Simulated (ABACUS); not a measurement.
# W (Tungsten) (Im-3m) in ABACUS: single point with TPSS

Aim: the single point of W (Tungsten) with TPSS.

All numbers are computed with ABACUS 3.10.1; they aren't measurements. Logs are shortened: lines on timing, memory, paths and dates and some standing lists are left out, and cuts for length are marked.

## (1) Starting point

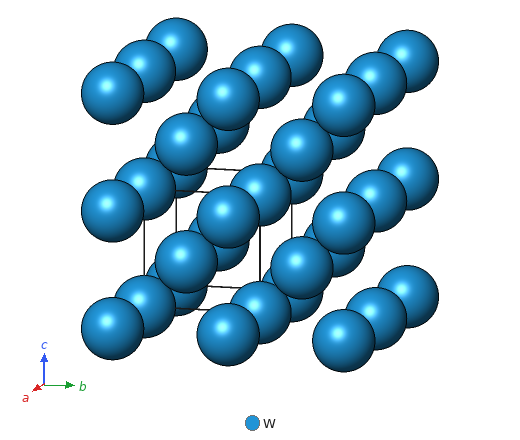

The structure, seen slightly off an axis (tungsten blue).

## (2) Single point, TPSS

run_abacus.py

```python
"""ABACUS run from a structure file: ASE reads it, the script writes STRU, KPT and INPUT."""
import re
import subprocess
from ase.io import read
from ase.units import Bohr

atoms = read("POSCAR")
atoms = atoms[(-atoms.numbers).argsort(kind="stable")]  # ABACUS lists atoms element by element
pseudo = {'W': 'W_ONCV_PBE-1.2.upf'}
orbital = {}
magmoms = None
kmesh = [8, 8, 8]
params = {
    'suffix': 'W',
    'calculation': 'scf',
    'basis_type': 'pw',
    'pseudo_dir': './',
    'symmetry': 1,
    'dft_functional': 'MGGA_X_TPSS+MGGA_C_TPSS',
    'ecutwfc': 86,
    'pseudo_rcut': 10,
    'nspin': 1,
    'nbands': 24,
    'ks_solver': 'dav',
    'smearing_method': 'fd',
    'smearing_sigma': 0.00367493,
    'scf_thr': 1e-08,
    'scf_nmax': 100,
    'mixing_type': 'broyden',
    'mixing_beta': 0.7,
    'cal_force': 1,
    'cal_stress': 1,
    'mixing_tau': 1,
    'out_chg': 1,
    'kpar': 4,
}

symbols = atoms.get_chemical_symbols()
elements = list(dict.fromkeys(symbols))
lines = ["ATOMIC_SPECIES"] + [f"{e} {atoms.get_masses()[symbols.index(e)]:.4f} {pseudo[e]}" for e in elements]
if orbital:
    lines += ["", "NUMERICAL_ORBITAL"] + [orbital[e] for e in elements]
lines += ["", "LATTICE_CONSTANT", f"{1 / Bohr:.10f}", "", "LATTICE_VECTORS"]
lines += [" ".join(f"{x:.10f}" for x in v) for v in atoms.cell]
lines += ["", "ATOMIC_POSITIONS", "Direct"]
for e in elements:
    lines += ["", e, "0.0", str(symbols.count(e))]
    for i, p in enumerate(atoms.get_scaled_positions(wrap=False)):
        if symbols[i] == e:
            mag = "" if magmoms is None else " mag " + " ".join(str(x) for x in (magmoms[i] if isinstance(magmoms[i], list) else [magmoms[i]]))
            lines.append(" ".join(f"{x:.10f}" for x in p) + " 1 1 1" + mag)
open("STRU", "w").write("\n".join(lines) + "\n")
open("KPT", "w").write("K_POINTS\n0\nGamma\n%d %d %d 0 0 0\n" % tuple(kmesh))
open("INPUT", "w").write("INPUT_PARAMETERS\n" + "".join(f"{k:<20s}{v}\n" for k, v in params.items()))

done = subprocess.run(['mpirun', '-np', '4', 'abacus'])
if done.returncode:
    raise SystemExit(done.returncode)
log = open("OUT.W/running_scf.log").read()
print("final energy (eV):", re.findall(r"FINAL_ETOT_IS (\S+)", log))
```

POSCAR

```
W
1.0
   -1.5823450000      1.5823450000      1.5823450000
    1.5823450000     -1.5823450000      1.5823450000
    1.5823450000      1.5823450000     -1.5823450000
W
1
Direct
    0.0000000000      0.0000000000      0.0000000000
```

Potentials or basis: SG15 ONCV 1.2 PBE, plane waves.

Run with:

```sh
$ OMP_NUM_THREADS=1 python run_abacus.py > log
```

running log:

```text
ABACUS v3.10.1

               Atomic-orbital Based Ab-initio Computation at UStc

 ------------------------------------------------------------------------------------

 READING GENERAL INFORMATION
                           global_out_dir = OUT.W/
                           global_in_card = INPUT
                               pseudo_dir = ./
                              orbital_dir =
                                    DSIZE = 4
                                    GSIZE = 1

 READING UNITCELL INFORMATION
                                    ntype = 1
                  lattice constant (Bohr) = 1.88973
              lattice constant (Angstrom) = 1

 READING ATOM TYPE 1
                               atom label = W
                      L=0, number of zeta = 1
                      L=1, number of zeta = 1
                      L=2, number of zeta = 1
             number of atom for this type = 1

                        TOTAL ATOM NUMBER = 1
DIRECT COORDINATES
    atom                   x                   y                   z     mag                  vx                  vy                  vz
taud_W1            0.0000000000        0.0000000000        0.0000000000  0.0000        0.0000000000        0.0000000000        0.0000000000

                          Volume (Bohr^3) = 106.945
                             Volume (A^3) = 15.8476

 Lattice vectors: (Cartesian coordinate: in unit of a_0)
             -1.58234            +1.58234            +1.58234
             +1.58234            -1.58234            +1.58234
             +1.58234            +1.58234            -1.58234
 Reciprocal vectors: (Cartesian coordinate: in unit of 2 pi/a_0)
                   +0           +0.315987           +0.315987
            +0.315987                  +0           +0.315987
            +0.315987           +0.315987                  +0
 The esolver type has been set to : ksdft_pw

                PAO radial cut off (Bohr) = 10

 Read in pseudopotential file is W_ONCV_PBE-1.2.upf
                     pseudopotential type = NC
          exchange-correlation functional = PBE
                 nonlocal core correction = 0
                        valence electrons = 28
                                     lmax = 3
                           number of zeta = 0
                     number of projectors = 8
                           L of projector = 0
                           L of projector = 0
                           L of projector = 1
                           L of projector = 1
                           L of projector = 2
                           L of projector = 2
                           L of projector = 3
                           L of projector = 3
 XC functional updated to : MGGA_X_TPSS+MGGA_C_TPSS
          exchange-correlation functional = MGGA_X_TPSS+MGGA_C_TPSS
     initial pseudo atomic orbital number = 0

 SETUP THE ELECTRONS NUMBER
             electron number of element W = 28
       total electron number of element W = 28
            AUTOSET number of electrons:  = 28
[... 129 lines left out ...]
              fft grid for wave functions = [ 32, 32, 32 ]
                    number of plane waves = 2123
                         number of sticks = 221

 PARALLEL PW FOR WAVE FUNCTIONS
     PROC   COLUMNS(POT)             PW
        1            221           2123
 --------------- sum -------------------
        1            221           2123

 SETUP NONLOCAL PSEUDOPOTENTIALS IN PLANE WAVE BASIS
 W non-local projectors:
 projector 1 L=0
 projector 2 L=0
 projector 3 L=1
 projector 4 L=1
 projector 5 L=2
 projector 6 L=2
 projector 7 L=3
 projector 8 L=3
      TOTAL NUMBER OF NONLOCAL PROJECTORS = 32

 Init Non-Local PseudoPotential table :
 Init Non-Local-Pseudopotential done.

                                     npwx = 1453

 -------------------------------------------
 SELF-CONSISTENT
 -------------------------------------------
                                 init_chg = atomic

 PW ALGORITHM --------------- ION=   1  ELEC=   1--------------------------------
 Notice: Threshold on eigenvalues was too large.
 hsover_error=0.28 > DRHO=0.0823675
 Origin diag ethr = 0.01
 New diag ethr = 0.00029417

 Density error is 0.0819712691363
                          Error Threshold = 0.000294169639434
----------------------------------------------------------
     Energy           Rydberg                 eV
----------------------------------------------------------
 E_KohnSham     -543.5307060995      -7395.1146409161
 E_Harris       -547.3680439708      -7447.3243011181
 E_Fermi        2.6052819817         35.4466798479
----------------------------------------------------------
[... 51 lines left out ...]
 Density error is 2.0096791841e-09
                          Error Threshold = 2.47789643657e-09
----------------------------------------------------------
     Energy           Rydberg                 eV
----------------------------------------------------------
 E_KohnSham     -543.5938561162      -7395.9738409720
 E_KS(sigma->0) -543.5938424310      -7395.9736547756
 E_Harris       -543.5932345267      -7395.9653838141
 E_band         14.6196228180        198.9101729357
 E_one_elec     -118.7288480375      -1615.3888502867
 E_Hartree      94.4161604230        1284.5977650350
 E_xc           -42.1959498915       -574.1053510474
 E_Ewald        -477.0851912397      -6491.0770322801
 E_entropy(-TS) -0.0000273704        -0.0003723928
 E_descf        0.0000000000         0.0000000000
 E_exx          0.0000000000         0.0000000000
 E_Fermi        2.5908518961         35.2503484608
----------------------------------------------------------

 charge density convergence is achieved
 final etot is -7395.973841 eV
 EFERMI = 35.250348461 eV

 STATE ENERGY(eV) AND OCCUPATIONS    NSPIN == 1
 1/8 kpoint (Cartesian) = 0.0000 0.0000 0.0000 (1433 pws)
       1       -38.9753     0.00390625
       2       -2.43909     0.00390625
       3       -2.43909     0.00390625
       4       -2.43909     0.00390625
       5        7.29029     0.00390625
       6        7.29029     0.00390625
[... 146 lines left out ...]
      23        60.9529        0.00000
      24        66.3958        0.00000

[... levels at 2 further k points ...]

------------------------------------------------------------------------------------------
 TOTAL-FORCE (eV/Angstrom)
------------------------------------------------------------------------------------------
                        W1         0.0000000000         0.0000000000         0.0000000000
------------------------------------------------------------------------------------------

----------------------------------------------------------------
 TOTAL-STRESS (KBAR)
----------------------------------------------------------------
        12.8400356748         0.0000000000         0.0000000000
         0.0000000000        12.8400356748        -0.0000000000
        -0.0000000000        -0.0000000000        12.8400356748
----------------------------------------------------------------
 TOTAL-PRESSURE: 12.840036 KBAR

 --------------------------------------------
 !FINAL_ETOT_IS -7395.9738409720239360 eV
 --------------------------------------------
```

Wall time 7.1 s (4 MPI ranks of Intel Xeon Platinum 8559C (Emerald Rapids), shared host); peak memory 0.36 GiB.

Results:

- Free energy: -7395.9738 eV
- Pressure: 1.3 GPa
- Band gap on the k mesh: none (metal or under the smearing width)

Levels at points of the mesh, in eV from the Fermi level:
```tsv
k point	band 11	band 12	band 13	band 14	band 15	band 16	band 17	band 18
(0.00, 0.00, 0.00)	-27.84	-9.40	-1.00	-1.00	-1.00	2.40	2.40	14.74
(0.50, 0.50, 0.00)	-27.88	-6.06	-3.35	0.88	2.33	3.29	6.34	11.32
(0.50, 0.50, 0.50)	-27.90	-5.67	-5.67	5.36	5.36	5.36	8.52	8.52
```

Caveat: the potentials were made for another functional, which shifts forces and pressure.
